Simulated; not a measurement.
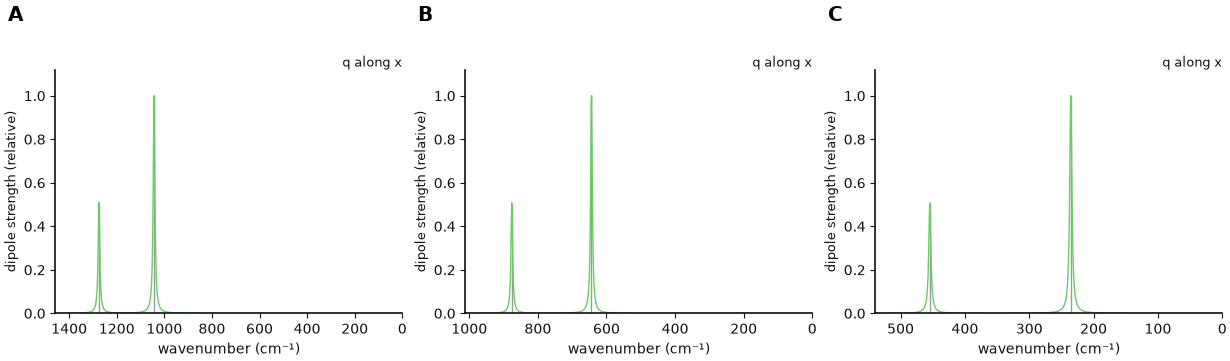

Each panel shows the polar optical modes, transverse and longitudinal, approaching the zone centre along x for one of these solids: AlN, F-43m (No. 216), 10.5 Å³/atom; BN, F-43m (No. 216), 5.9 Å³/atom; CaF₂, Fm-3m (No. 225), 13.5 Å³/atom.

How it was computed, with an electronic-structure code: optical phonons of an insulator on the approach to the zone centre along x, y and z with the field of polar modes, imaginary frequencies are negative, field response on a mesh refined by the program; plane waves with PAW datasets. Level: PBEsol, no spin polarisation.

### Match the panels to the solids.

A is BN (strongest line at 1043.2, highest clear line at 1274.7 cm⁻¹); B is AlN (strongest line at 643.8, highest clear line at 876.1 cm⁻¹); C is CaF₂ (strongest line at 235.4, highest clear line at 454.5 cm⁻¹).

Timing: 3 timed runs behind this (PBEsol phonon) took 12 to 31 s of wall time each, on one thread of Arm Neoverse V1. The hosts were shared, so the times are rough. The program was a development build.
